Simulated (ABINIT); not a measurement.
Run report: Al, geometry relaxation (part 1 of 3)

Al (2 atoms in the cell), computed with Kohn-Sham DFT of a periodic cell, LDA, PseudoDojo NC SR LDA v0.4.1 standard, no spin polarisation (ABINIT 10.8.3).

The structure derives from a Materials Project entry.

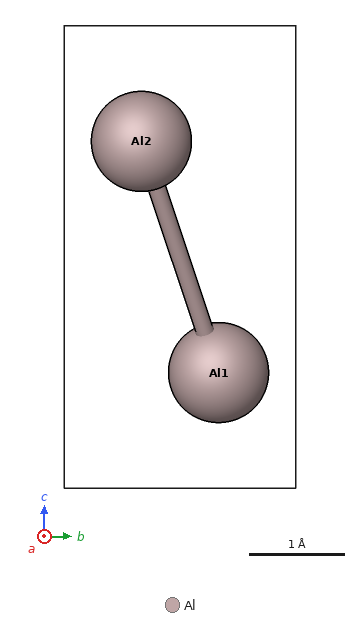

**Figure 1.** The input geometry (ball-and-stick view of the cell of the calculation, along the a axis; atoms are numbered from 1 in the order of the input). An atom can appear more than once, as a periodic image.

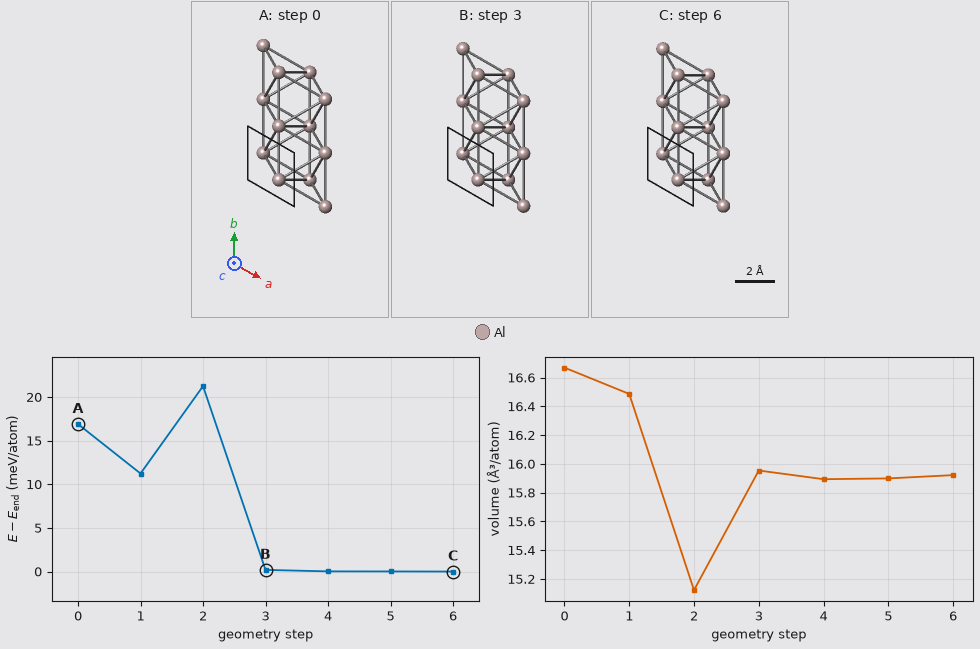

**Figure 2.** Frames of the relaxation (ball-and-stick view of the cell of the calculation, repeated 2 × 3 × 1, along the c axis) above the curves, on which the letters mark them (steps are counted from 0).

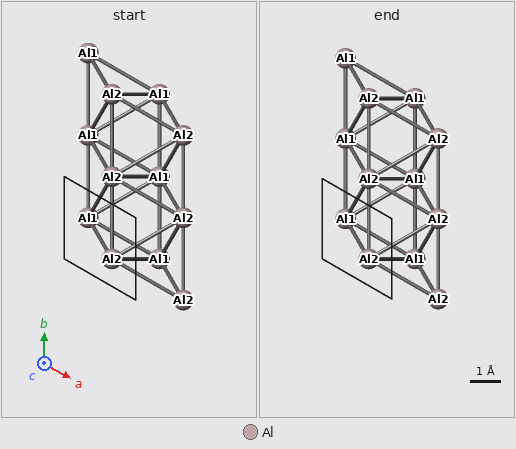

**Figure 3.** Before (left) and after (right) the relaxation, at one scale (ball-and-stick view of the cell of the calculation, repeated 2 × 3 × 1, along the c axis). The atoms keep their places relative to the cell (all moves are under 0.005 Å). The drawn cell changes as follows: a = b 2.812 → 2.742 Å (−2.5 %), c 4.867 → 4.892 Å (+0.5 %); the volume changes by −4.5 %. Among the contacts that change: Al1–Al1 2.812 → 2.742 Å, Al1–Al2 2.925 → 2.914 Å. The space group stays P6_3/mmc (No. 194). Over 6 geometry steps the energy falls by 16.9 meV per atom. All forces vanish by symmetry, so only the cell relaxes. (Atoms are counted from 1 in the order of the input.)

The input that produced these results follows, with the program's output.

**Input**
```
# Pseudopotentials
pp_dirpath "./"
pseudos "Al.upf"

# Structure
acell 5.3147703521 5.314770352 9.1970135896
rprim
     1.0000000000     0.0000000000     0.0000000000
    -0.5000000000     0.8660254038     0.0000000000
     0.0000000000     0.0000000000     1.0000000000
ntypat 1
znucl 13
natom 2
typat 1 1
chkprim 0
chksymtnons 0
tolsym 1.0e-6
xred
            1/3            2/3            1/4
            2/3            1/3            3/4

# Plane-wave basis
ecut 598.650497 eV
ecutsm 0.5

# k points
kptopt 1
ngkpt 8 8 4
nshiftk 1
shiftk 0.0 0.0 0.0

# Exchange and correlation
ixc 7

# Bands and occupations
nband 7
occopt 3
tsmear 0.05 eV

# SCF cycle
nstep 80
tolvrs 1.0e-12

# Output
iomode 3
prteig 0
prtebands 0
prtwf 0
prtden 0

# Relaxation
ionmov 2
optcell 2
ntime 50
tolmxf 2.0e-5
dilatmx 1.08
```

Launched with:
```bash
mpirun --bind-to none -np 4 abinit run.abi > log 2>&1
```

**The program's output**
```
.Version 10.8.3 of ABINIT
 Symmetries : space group P6_3/m m c (#194); Bravais hP (primitive hexag.)
================================================================================
 Values of the parameters that define the memory need of the present run
     intxc =       0    ionmov =       2      iscf =       7    lmnmax =       6
     lnmax =       6     mgfft =      45  mpssoang =       3    mqgrid =    3001
     natom =       2  nloc_mem =       1    nspden =       1   nspinor =       1
    nsppol =       1      nsym =      24    n1xccc =    2501    ntypat =       1
    occopt =       3   xclevel =       1
       mpw =        1414          nfft =       32805          nkpt =          30
================================================================================
================================================================================

--------------------------------------------------------------------------------
------------- Echo of variables that govern the present computation ------------
--------------------------------------------------------------------------------
 -outvars: echo values of preprocessed input variables --------
            acell      5.3147703521E+00  5.3147703520E+00  9.1970135896E+00 Bohr
              amu      2.69815390E+01
          chkprim           0
      chksymtnons           0
          dilatmx      1.08000000E+00
             ecut      2.20000000E+01 Hartree
           ecutsm      5.00000000E-01 Hartree
           ionmov           2
              ixc           7
         kptrlatt        8    0    0      0    8    0      0    0    4
          kptrlen      3.67880544E+01
            natom           2
            nband           7
            ngfft          27      27      45
             nkpt          30
            nstep          80
             nsym          24
            ntime          50
           ntypat           1
           occopt           3
          optcell           2
           prtden           0
        prtebands           0
           prteig           0
            prtwf           0
            rprim      1.0000000000E+00  0.0000000000E+00  0.0000000000E+00
                      -5.0000000000E-01  8.6602540380E-01  0.0000000000E+00
                       0.0000000000E+00  0.0000000000E+00  1.0000000000E+00
          spgroup         194
           tolmxf      2.00000000E-05
           tolsym      1.00000000E-06
           tolvrs      1.00000000E-12
           tsmear      1.83746611E-03 Hartree
            typat      1  1
           xangst      1.7639267559E-11  1.6237718532E+00  1.2167124992E+00
                       1.4062276748E+00  8.1188592659E-01  3.6501374975E+00
            xcart      3.3333384748E-11  3.0684840935E+00  2.2992533974E+00
                       2.6573851761E+00  1.5342420467E+00  6.8977601922E+00
             xred      3.3333333333E-01  6.6666666667E-01  2.5000000000E-01
                       6.6666666667E-01  3.3333333333E-01  7.5000000000E-01
            znucl       13.00000

================================================================================

 chkinp: Checking input parameters for consistency.

================================================================================
== DATASET  1 ==================================================================

--- !DatasetInfo
iteration_state: {dtset: 1, }
dimensions: {natom: 2, nkpt: 30, mband: 7, nsppol: 1, nspinor: 1, nspden: 1, mpw: 1414, }
cutoff_energies: {ecut:  22.0, pawecutdg:  -1.0, }
electrons: {nelect:   6.00000000E+00, charge:   0.00000000E+00, occopt:   3.00000000E+00, tsmear:   1.83746611E-03, }
meta: {optdriver: 0, ionmov: 2, optcell: 2, iscf: 7, paral_kgb: 0, }
...

 Exchange-correlation functional for the present dataset will be:
  LDA: Perdew-Wang 92 LSD fit to Ceperley-Alder data - ixc=7
  J.P.Perdew and Y.Wang, PRB 45, 13244 (1992)

 Real(R)+Recip(G) space primitive vectors, cartesian coordinates (Bohr,Bohr^-1):
 R(1)=  5.3147704  0.0000000  0.0000000  G(1)=  0.1881549  0.1086313  0.0000000
 R(2)= -2.6573852  4.6027261  0.0000000  G(2)=  0.0000000  0.2172625  0.0000000
 R(3)=  0.0000000  0.0000000  9.1970136  G(3)=  0.0000000  0.0000000  0.1087309
 Unit cell volume ucvol=  2.2498132E+02 bohr^3
 Angles (23,13,12)=  9.00000000E+01  9.00000000E+01  1.20000000E+02 degrees

 getcut: wavevector=  0.0000  0.0000  0.0000  ngfft=  27  27  45
         ecut(hartree)=     25.661   => boxcut(ratio)=   2.09800

--- Pseudopotential description ------------------------------------------------
- pspini: atom type   1  psp file is ./Al.upf
  13.00000   3.00000  180309                  znucl, zion, pspdat
12 -1012 2 -1 1854                            pspcod,pspxc,lmax,lloc,mmax
     nproj     2     2     2

   6.89269717E+00                                ecore*ucvol(ha*bohr**3)
--------------------------------------------------------------------------------

================================================================================

=== [ionmov= 2] Broyden-Fletcher-Goldfarb-Shanno method (forces)
================================================================================

--- Iteration: ( 1/50) Internal Cycle: (1/1)
--------------------------------------------------------------------------------

---SELF-CONSISTENT-FIELD CONVERGENCE--------------------------------------------

--- !BeginCycle
iteration_state: {dtset: 1, itime: 1, icycle: 1, }
solver: {iscf: 7, nstep: 80, nline: 4, wfoptalg: 0, }
tolerances: {tolvrs: 1.00E-12, }
...

     iter   Etot(hartree)      deltaE(h)  residm     vres2
 ETOT  1  -4.7180563251867    -4.718E+00 1.841E-02 2.263E+00
 ETOT  2  -4.7199057710380    -1.849E-03 1.403E-03 1.170E-01
 ETOT  3  -4.7199181183386    -1.235E-05 3.019E-03 2.767E-04
 ETOT  4  -4.7199181506653    -3.233E-08 6.212E-04 2.130E-06
 ETOT  5  -4.7199181509592    -2.938E-10 8.617E-04 1.763E-08
 ETOT  6  -4.7199181509612    -2.001E-12 2.399E-04 4.837E-11
 ETOT  7  -4.7199181509612    -1.066E-14 2.293E-04 1.388E-13

 At SCF step    7       vres2   =  1.39E-13 < tolvrs=  1.00E-12 =>converged.

 Cartesian components of stress tensor (hartree/bohr^3)
  sigma(1 1)=  1.80414748E-04  sigma(3 2)=  0.00000000E+00
  sigma(2 2)=  1.80414748E-04  sigma(3 1)=  0.00000000E+00
  sigma(3 3)=  5.73175690E-06  sigma(2 1)= -3.43915515E-15

--- !ResultsGS
iteration_state: {dtset: 1, itime: 1, icycle: 1, }
comment   : Summary of ground state results
lattice_vectors:
- [  5.3147704,   0.0000000,   0.0000000, ]
- [ -2.6573852,   4.6027261,   0.0000000, ]
- [  0.0000000,   0.0000000,   9.1970136, ]
lattice_lengths: [   5.31477,    5.31477,    9.19701, ]
lattice_angles: [ 90.000,  90.000, 120.000, ] # degrees, (23, 13, 12)
lattice_volume:   2.2498132E+02
convergence: {deltae: -1.066E-14, res2:  1.388E-13, residm:  2.293E-04, diffor: null, }
etotal    :  -4.71991815E+00
entropy   :   0.00000000E+00
fermie    :   2.71157828E-01
cartesian_stress_tensor: # hartree/bohr^3
- [  1.80414748E-04,  -3.43915515E-15,   0.00000000E+00, ]
- [ -3.43915515E-15,   1.80414748E-04,   0.00000000E+00, ]
- [  0.00000000E+00,   0.00000000E+00,   5.73175690E-06, ]
pressure_GPa:  -3.5949E+00
xred      :
- [  3.3333E-01,   6.6667E-01,   2.5000E-01, Al]
- [  6.6667E-01,   3.3333E-01,   7.5000E-01, Al]
cartesian_forces: # hartree/bohr
- [ -0.00000000E+00,  -1.82815924E-30,  -0.00000000E+00, ]
- [ -0.00000000E+00,   1.82815924E-30,  -0.00000000E+00, ]
force_length_stats: {min:   1.82815924E-30, max:   1.82815924E-30, mean:   1.82815924E-30, }
...

 Integrated electronic density in atomic spheres:
 ------------------------------------------------
 Atom  Sphere_radius  Integrated_density
    1        2.00000          0.89835760
    2        2.00000          0.89835760

---OUTPUT-----------------------------------------------------------------------

 Cartesian coordinates (xcart) [bohr]
  3.33333847476229E-11  3.06848409346338E+00  2.29925339740000E+00
  2.65738517606667E+00  1.53424204673169E+00  6.89776019220000E+00
 Reduced coordinates (xred)
  3.33333333333333E-01  6.66666666666667E-01  2.50000000000000E-01
  6.66666666666667E-01  3.33333333333333E-01  7.50000000000000E-01
 Cartesian forces (fcart) [Ha/bohr]; max,rms= 1.82816E-30 1.05549E-30 (free atoms)
 -0.00000000000000E+00 -1.82815923999355E-30 -0.00000000000000E+00
 -0.00000000000000E+00  1.82815923999355E-30 -0.00000000000000E+00
 Gradient of E wrt nuclear positions in reduced coordinates (gred)
  0.00000000000000E+00  8.41451632235746E-30  0.00000000000000E+00
 -0.00000000000000E+00 -8.41451632235746E-30 -0.00000000000000E+00
 Scale of Primitive Cell (acell) [bohr]
  5.31477035210000E+00  5.31477035200000E+00  9.19701358960000E+00
 Real space primitive translations (rprimd) [bohr]
  5.31477035210000E+00  0.00000000000000E+00  0.00000000000000E+00
 -2.65738517600000E+00  4.60272614019507E+00  0.00000000000000E+00
  0.00000000000000E+00  0.00000000000000E+00  9.19701358960000E+00
 Unitary Cell Volume (ucvol) [Bohr^3]=  2.24981323481834E+02
 Angles (23,13,12)= [degrees]
  9.00000000000000E+01  9.00000000000000E+01  1.19999999999554E+02
 Lengths [Bohr]
  5.31477035210000E+00  5.31477035207162E+00  9.19701358960000E+00
 Stress tensor in cartesian coordinates (strten) [Ha/bohr^3]
  1.80414748048733E-04 -3.43915515025285E-15  0.00000000000000E+00
 -3.43915515025285E-15  1.80414748049269E-04  0.00000000000000E+00
  0.00000000000000E+00  0.00000000000000E+00  5.73175690285634E-06
 Total energy (etotal) [Ha]= -4.71991815096117E+00

--- Iteration: ( 2/50) Internal Cycle: (1/1)
--------------------------------------------------------------------------------

---SELF-CONSISTENT-FIELD CONVERGENCE--------------------------------------------

--- !BeginCycle
iteration_state: {dtset: 1, itime: 2, icycle: 1, }
solver: {iscf: 7, nstep: 80, nline: 4, wfoptalg: 0, }
tolerances: {tolvrs: 1.00E-12, }
...

     iter   Etot(hartree)      deltaE(h)  residm     vres2
 ETOT  1  -4.7203326574584    -4.720E+00 1.546E-03 7.459E-03
 ETOT  2  -4.7203344801883    -1.823E-06 1.853E-04 9.652E-05
 ETOT  3  -4.7203344944892    -1.430E-08 3.205E-04 1.425E-06
 ETOT  4  -4.7203344946665    -1.772E-10 8.794E-05 2.130E-09
 ETOT  5  -4.7203344946667    -2.345E-13 4.275E-05 8.817E-12
 ETOT  6  -4.7203344946667     8.882E-16 5.661E-05 3.635E-14

 At SCF step    6       vres2   =  3.63E-14 < tolvrs=  1.00E-12 =>converged.

 Cartesian components of stress tensor (hartree/bohr^3)
  sigma(1 1)=  1.60599021E-04  sigma(3 2)=  0.00000000E+00
  sigma(2 2)=  1.60599021E-04  sigma(3 1)=  0.00000000E+00
  sigma(3 3)= -2.93688063E-05  sigma(2 1)= -3.25693014E-15
```
